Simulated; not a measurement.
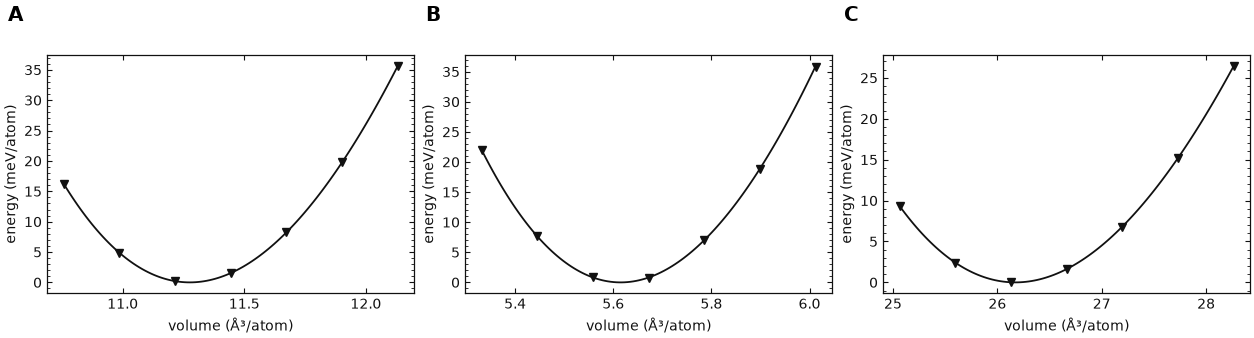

Each panel shows the energy against volume for one of these solids: C, P6_3/mmc (No. 194); GaN, F-43m (No. 216); PbS, Cmcm (No. 63).

Method: plane-wave DFT, no spin polarisation; energies at scaled volumes of the given cell, shape and fractions fixed, counted from the fit's minimum, third-order Birch-Murnaghan fit. Level: r2SCAN with D3(BJ).

Q: Which panel belongs to which solid?

A: A is GaN (energy from 0.21 meV/atom to 35.60 meV/atom, V0 11.28 Å³/atom, B0 201 GPa); B is C (energy from 0.80 meV/atom to 35.85 meV/atom, V0 5.615 Å³/atom, B0 455 GPa); C is PbS (energy from 0.01 meV/atom to 26.42 meV/atom, V0 26.17 Å³/atom, B0 58.6 GPa).

For C, limits of the calculation: the atomic fractions, and in a volume scan the shape, are frozen while scaling, which makes layered, chain and framework solids too stiff.

For PbS, limits of the calculation: spin-orbit coupling left out, heavy elements; the atomic fractions, and in a volume scan the shape, are frozen while scaling, which makes layered, chain and framework solids too stiff.

Timing: 3 timed runs behind this (r2SCAN+D3(BJ) equation of state; inputs of 2 to 8 atoms) took 12 to 72 s of wall time each, on 2 threads of Arm Neoverse V2. The hosts were shared with other jobs. The program was a development build.
